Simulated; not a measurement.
**Si$_{12}$N: geometry relaxation (part 4 of 4)**

The same run, continued: Si$_{12}$N (slab, 26 atoms in the cell); DFT PBE, scalar-relativistic, plane waves, PAW, no spin polarisation; cutoff 420 eV, 3×3×1 k-mesh, Gaussian smearing of 0.05 eV. The structure derives from an entry of the Crystallography Open Database. The input holds or restrains some coordinates. It belongs to a series of runs on one base structure; here: 1 N2 a cell, upright, over a bridge Si-Si site.

## Trajectory as extended XYZ, continued
```
26
Lattice="7.7354 0.0000 0.0000 -3.8677 6.6991 0.0000 0.0000 0.0000 26.2054" Properties=species:S:1:pos:R:3:forces:R:3 step=13 energy=-16017.81196 accepted=F
Si    3.8677    2.2330    8.0000    0.0485  -0.0280   0.5882
Si    1.9339    5.5826    8.0000   -0.0589   0.0295   0.6057
Si    0.0000    2.2330    8.0000   -0.0550   0.0362   0.6057
Si   -1.9339    5.5826    8.0000    0.0472  -0.0272   0.5833
Si    1.9339    3.3495    8.7895    0.0046  -0.0027  -0.9032
Si    3.8677    0.0000    8.7895   -0.0198   0.0100  -0.7202
Si   -1.9339    3.3495    8.7895   -0.0186   0.0121  -0.7202
Si    0.0000    0.0000    8.7895    0.0086  -0.0050  -0.9065
Si   -1.9339    3.3495   11.1580    0.0147  -0.0132   0.1176
Si    0.0000    0.0000   11.1580   -0.0012   0.0007   0.3119
Si    1.9339    3.3495   11.1580    0.0024  -0.0014   0.3091
Si    3.8677    0.0000   11.1580    0.0188  -0.0061   0.1176
Si    3.8713    4.4639   11.9131    0.0034  -0.0026   0.0011
Si    5.7977    1.1187   11.9448   -0.0022   0.0013   0.0065
Si   -0.0038    4.4682   11.9437    0.0037  -0.0021   0.0013
Si    1.9375    1.1145   11.9131    0.0039  -0.0017   0.0011
Si   -0.1513    4.5534   14.3778    0.0028  -0.0016  -0.0060
Si    1.9967    1.0829   14.3251   -0.0025  -0.0018   0.0069
Si    3.9282    4.4284   14.3251    0.0003   0.0030   0.0069
Si    5.6477    1.2053   14.3779    0.0203  -0.0117  -0.0187
Si   -2.0285    5.6372   15.3029    0.0029  -0.0017  -0.0011
Si   -0.0161    2.2419   14.5931   -0.0132  -0.0012   0.0058
Si    1.9181    5.5921   14.5931   -0.0056   0.0120   0.0058
Si    3.7742    2.2870   15.3124   -0.0074   0.0043  -0.0031
N    -0.8802    0.5082   18.2994    0.0214  -0.0123   0.6752
N    -0.8479    0.4895   19.4059   -0.0193   0.0111  -0.6704
26
Lattice="7.7354 0.0000 0.0000 -3.8677 6.6991 0.0000 0.0000 0.0000 26.2054" Properties=species:S:1:pos:R:3:forces:R:3 step=14 energy=-16017.81294
Si    3.8677    2.2330    8.0000    0.0499  -0.0288   0.5858
Si    1.9339    5.5826    8.0000   -0.0576   0.0311   0.6009
Si    0.0000    2.2330    8.0000   -0.0557   0.0344   0.6009
Si   -1.9339    5.5826    8.0000    0.0460  -0.0266   0.5847
Si    1.9339    3.3495    8.7895    0.0057  -0.0033  -0.8983
Si    3.8677    0.0000    8.7895   -0.0195   0.0099  -0.7229
Si   -1.9339    3.3495    8.7895   -0.0184   0.0119  -0.7229
Si    0.0000    0.0000    8.7895    0.0089  -0.0052  -0.9079
Si   -1.9339    3.3495   11.1580    0.0101   0.0068   0.1025
Si    0.0000    0.0000   11.1580    0.0312  -0.0180   0.3124
Si    1.9339    3.3495   11.1580    0.0307  -0.0177   0.3160
Si    3.8677    0.0000   11.1580   -0.0009  -0.0121   0.1025
Si    3.8728    4.4632   11.9174   -0.0206   0.0099  -0.0062
Si    5.7975    1.1189   11.9351    0.0027  -0.0016   0.0079
Si   -0.0028    4.4677   11.9392    0.0021  -0.0012   0.0142
Si    1.9388    1.1135   11.9174   -0.0188   0.0129  -0.0062
Si   -0.1423    4.5482   14.3735   -0.0173   0.0100  -0.0157
Si    1.9954    1.0786   14.3310    0.0012  -0.0027  -0.0050
Si    3.9313    4.4317   14.3310    0.0030   0.0003  -0.0050
Si    5.6519    1.2029   14.3617   -0.0272   0.0157   0.0165
Si   -2.0155    5.6297   15.3039   -0.0210   0.0121   0.0054
Si   -0.0173    2.2388   14.5923    0.0394  -0.0077   0.0149
Si    1.9202    5.5947   14.5923    0.0264  -0.0303   0.0149
Si    3.7797    2.2838   15.3009   -0.0010   0.0006   0.0044
N    -0.8152    0.4707   18.2547   -0.0038   0.0022   0.0516
N    -0.8599    0.4965   19.3561    0.0044  -0.0025  -0.0454
26
Lattice="7.7354 0.0000 0.0000 -3.8677 6.6991 0.0000 0.0000 0.0000 26.2054" Properties=species:S:1:pos:R:3:forces:R:3 step=15 energy=-16017.81387
Si    3.8677    2.2330    8.0000    0.0504  -0.0291   0.5847
Si    1.9339    5.5826    8.0000   -0.0571   0.0309   0.6033
Si    0.0000    2.2330    8.0000   -0.0553   0.0340   0.6033
Si   -1.9339    5.5826    8.0000    0.0475  -0.0274   0.5829
Si    1.9339    3.3495    8.7895    0.0048  -0.0027  -0.8996
Si    3.8677    0.0000    8.7895   -0.0196   0.0104  -0.7218
Si   -1.9339    3.3495    8.7895   -0.0188   0.0118  -0.7218
Si    0.0000    0.0000    8.7895    0.0076  -0.0044  -0.9064
Si   -1.9339    3.3495   11.1580    0.0149  -0.0062   0.1277
Si    0.0000    0.0000   11.1580    0.0059  -0.0034   0.3200
Si    1.9339    3.3495   11.1580    0.0116  -0.0067   0.3176
Si    3.8677    0.0000   11.1580    0.0128  -0.0098   0.1277
Si    3.8716    4.4638   11.9155   -0.0011   0.0014  -0.0063
Si    5.7976    1.1188   11.9433    0.0012  -0.0007  -0.0031
Si   -0.0030    4.4678   11.9438   -0.0030   0.0017   0.0013
Si    1.9378    1.1143   11.9155   -0.0017   0.0003  -0.0063
Si   -0.1487    4.5519   14.3784    0.0012  -0.0007  -0.0105
Si    1.9967    1.0804   14.3285   -0.0007   0.0005   0.0060
Si    3.9305    4.4297   14.3285   -0.0008   0.0003   0.0060
Si    5.6544    1.2015   14.3743   -0.0038   0.0022  -0.0039
Si   -2.0242    5.6347   15.3074   -0.0025   0.0014  -0.0020
Si   -0.0138    2.2416   14.6031    0.0019  -0.0050   0.0011
Si    1.9195    5.5902   14.6031    0.0052   0.0008   0.0011
Si    3.7789    2.2843   15.3050   -0.0016   0.0009  -0.0044
N    -0.8411    0.4856   18.3214   -0.0014   0.0008   0.1012
N    -0.8483    0.4898   19.4244    0.0023  -0.0014  -0.0979
26
Lattice="7.7354 0.0000 0.0000 -3.8677 6.6991 0.0000 0.0000 0.0000 26.2054" Properties=species:S:1:pos:R:3:forces:R:3 step=16 energy=-16017.81403
Si    3.8677    2.2330    8.0000    0.0503  -0.0291   0.5836
Si    1.9339    5.5826    8.0000   -0.0570   0.0317   0.6032
Si    0.0000    2.2330    8.0000   -0.0559   0.0335   0.6032
Si   -1.9339    5.5826    8.0000    0.0471  -0.0272   0.5826
Si    1.9339    3.3495    8.7895    0.0052  -0.0030  -0.9000
Si    3.8677    0.0000    8.7895   -0.0194   0.0105  -0.7229
Si   -1.9339    3.3495    8.7895   -0.0188   0.0116  -0.7229
Si    0.0000    0.0000    8.7895    0.0076  -0.0044  -0.9069
Si   -1.9339    3.3495   11.1580    0.0139  -0.0058   0.1253
Si    0.0000    0.0000   11.1580    0.0041  -0.0024   0.3152
Si    1.9339    3.3495   11.1580    0.0085  -0.0049   0.3139
Si    3.8677    0.0000   11.1580    0.0120  -0.0091   0.1253
Si    3.8713    4.4639   11.9144    0.0007  -0.0003   0.0006
Si    5.7976    1.1188   11.9429   -0.0004   0.0002  -0.0001
Si   -0.0031    4.4679   11.9433   -0.0026   0.0015   0.0026
Si    1.9375    1.1144   11.9144    0.0006  -0.0004   0.0006
Si   -0.1514    4.5535   14.3773    0.0026  -0.0015  -0.0037
Si    1.9935    1.0811   14.3278   -0.0023   0.0005   0.0031
Si    3.9282    4.4321   14.3278   -0.0016   0.0017   0.0031
Si    5.6513    1.2032   14.3737    0.0027  -0.0016   0.0003
Si   -2.0267    5.6362   15.3084    0.0013  -0.0007  -0.0034
Si   -0.0165    2.2430   14.6046   -0.0020  -0.0025  -0.0009
Si    1.9170    5.5918   14.6046    0.0011   0.0030  -0.0009
Si    3.7753    2.2864   15.3022    0.0009  -0.0005  -0.0020
N    -0.8528    0.4924   18.3586    0.0025  -0.0014   0.0901
N    -0.8256    0.4767   19.4610   -0.0012   0.0007  -0.0886
26
Lattice="7.7354 0.0000 0.0000 -3.8677 6.6991 0.0000 0.0000 0.0000 26.2054" Properties=species:S:1:pos:R:3:forces:R:3 step=17 energy=-16017.81409
Si    3.8677    2.2330    8.0000    0.0506  -0.0292   0.5834
Si    1.9339    5.5826    8.0000   -0.0566   0.0315   0.6026
Si    0.0000    2.2330    8.0000   -0.0556   0.0333   0.6026
Si   -1.9339    5.5826    8.0000    0.0475  -0.0274   0.5823
Si    1.9339    3.3495    8.7895    0.0051  -0.0029  -0.8996
Si    3.8677    0.0000    8.7895   -0.0195   0.0105  -0.7232
Si   -1.9339    3.3495    8.7895   -0.0188   0.0116  -0.7232
Si    0.0000    0.0000    8.7895    0.0075  -0.0043  -0.9064
Si   -1.9339    3.3495   11.1580    0.0125  -0.0052   0.1262
Si    0.0000    0.0000   11.1580    0.0057  -0.0033   0.3164
Si    1.9339    3.3495   11.1580    0.0098  -0.0057   0.3151
Si    3.8677    0.0000   11.1580    0.0107  -0.0083   0.1262
Si    3.8714    4.4639   11.9150   -0.0001   0.0001  -0.0011
Si    5.7976    1.1188   11.9426    0.0005  -0.0003  -0.0010
Si   -0.0032    4.4679   11.9429   -0.0013   0.0008   0.0013
Si    1.9375    1.1144   11.9150   -0.0002   0.0000  -0.0011
Si   -0.1486    4.5518   14.3766    0.0002  -0.0001  -0.0035
Si    1.9950    1.0800   14.3286   -0.0014  -0.0005   0.0016
Si    3.9299    4.4313   14.3286   -0.0003   0.0015   0.0016
Si    5.6533    1.2021   14.3732    0.0005  -0.0003   0.0004
Si   -2.0238    5.6345   15.3076   -0.0003   0.0002  -0.0018
Si   -0.0148    2.2416   14.6052    0.0002  -0.0015   0.0001
Si    1.9191    5.5911   14.6052    0.0015   0.0006   0.0001
Si    3.7774    2.2852   15.3016    0.0003  -0.0002   0.0003
N    -0.8541    0.4931   18.3737    0.0030  -0.0017   0.0536
N    -0.8097    0.4675   19.4752   -0.0015   0.0009  -0.0528
26
Lattice="7.7354 0.0000 0.0000 -3.8677 6.6991 0.0000 0.0000 0.0000 26.2054" Properties=species:S:1:pos:R:3:forces:R:3 step=18 energy=-16017.81414
Si    3.8677    2.2330    8.0000    0.0508  -0.0294   0.5831
Si    1.9339    5.5826    8.0000   -0.0565   0.0312   0.6018
Si    0.0000    2.2330    8.0000   -0.0553   0.0333   0.6018
Si   -1.9339    5.5826    8.0000    0.0480  -0.0277   0.5816
Si    1.9339    3.3495    8.7895    0.0050  -0.0029  -0.8998
Si    3.8677    0.0000    8.7895   -0.0194   0.0105  -0.7238
Si   -1.9339    3.3495    8.7895   -0.0188   0.0116  -0.7238
Si    0.0000    0.0000    8.7895    0.0074  -0.0043  -0.9058
Si   -1.9339    3.3495   11.1580    0.0102  -0.0052   0.1257
Si    0.0000    0.0000   11.1580    0.0071  -0.0041   0.3157
Si    1.9339    3.3495   11.1580    0.0108  -0.0062   0.3145
Si    3.8677    0.0000   11.1580    0.0096  -0.0062   0.1257
Si    3.8714    4.4639   11.9152   -0.0004   0.0002  -0.0003
Si    5.7977    1.1187   11.9421    0.0006  -0.0004  -0.0002
Si   -0.0032    4.4679   11.9420    0.0004  -0.0003   0.0004
Si    1.9375    1.1144   11.9152   -0.0004   0.0002  -0.0003
Si   -0.1457    4.5502   14.3749   -0.0015   0.0009  -0.0003
Si    1.9965    1.0791   14.3292   -0.0001  -0.0012  -0.0005
Si    3.9314    4.4305   14.3292    0.0010   0.0007  -0.0005
Si    5.6551    1.2011   14.3726   -0.0005   0.0003   0.0006
Si   -2.0208    5.6327   15.3060   -0.0008   0.0004   0.0003
Si   -0.0131    2.2400   14.6061    0.0011   0.0003   0.0009
Si    1.9212    5.5904   14.6061    0.0003  -0.0011   0.0009
Si    3.7794    2.2840   15.3012   -0.0001   0.0001   0.0021
N    -0.8419    0.4861   18.3885    0.0016  -0.0009   0.0179
N    -0.7902    0.4562   19.4893   -0.0002   0.0001  -0.0179
```

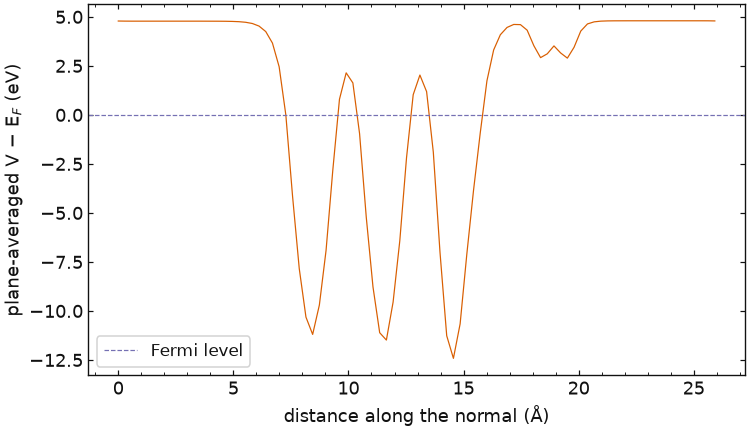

**Figure 1.** Plane average of the electrostatic potential energy of an electron across the cell, from the Fermi level. The vacuum level lies 4.79 eV above the Fermi level.

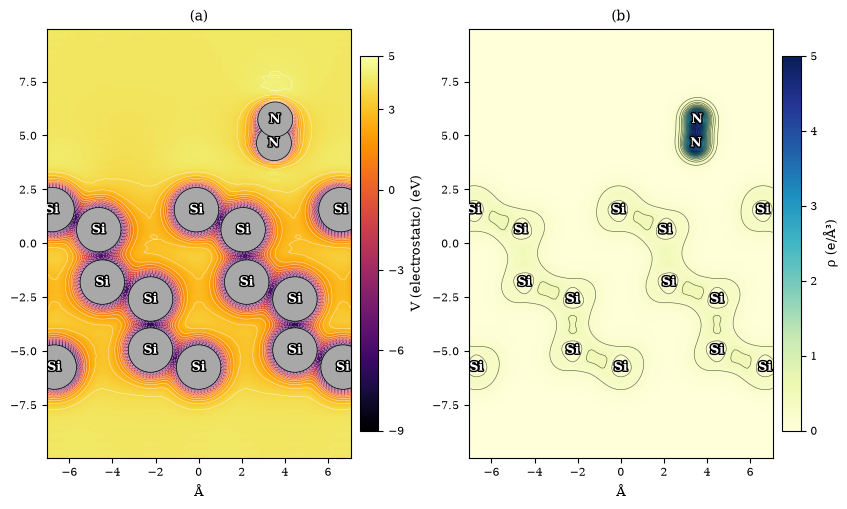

**Figure 2.** (a) electrostatic potential energy of an electron; (b) valence charge density (pseudo) on the (110) plane of the calculation cell, a cut from vacuum to vacuum. Grey discs, where drawn, cover atomic cores. The plane passes through Si and N nuclei. N–N (1.10 Å): ρ is about 4.6 e/Å³ halfway. Si–Si (2.37 Å): ρ at the midpoint is about 0.51 e/Å³, a local maximum along the line. Si–Si (2.44 Å): ρ at the midpoint is about 0.46 e/Å³, a local maximum along the line. The density dies away to nearly zero in the vacuum. In a PAW calculation such maps are meaningful between the atoms, not at the nuclei.

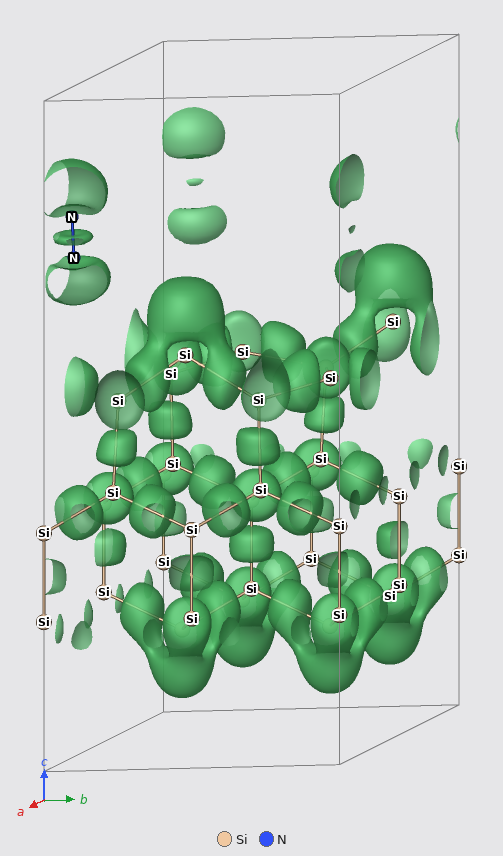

**Figure 3.** Isosurface of the ELF at 0.8 (green), seen slightly off an axis. Only the valence region is drawn (cores and ρ < 0.01 e/Å³ removed). Sticks mark near contacts. Counts are for one cell; the picture repeats the cell along the surface.  Values along some short contacts: N–N (1.10 Å): the ELF peaks at about 0.85 between the atoms (inside overlapping PAW spheres, so only a guide); a multiple bond by its length, whose ELF region spreads away from the axis.

## Summary

```tsv
quantity	value
outcome	converged under the restraints of the input
electrons treated	106
free energy	−16017.8141 eV
work function, top face	4.79 eV
work function, bottom face	4.77 eV
Fermi energy	−0.709 eV
gap on the k-point mesh	none (metallic)
final volume	1357.97 Å³
work function (upper face)	4.79 eV
largest force (length of the vector) at the end, held atoms and coordinates included	0.906 eV/Å
wall time	8.4 min (CPU time 15 min)
peak memory	1.7 GiB
```

The program warns: the exchange-correlation potential is rough where the density is thin.

Hardware: 2 threads of Intel Xeon Platinum 8259CL (Skylake/Cascade Lake). The host was shared, and the program was a development build.
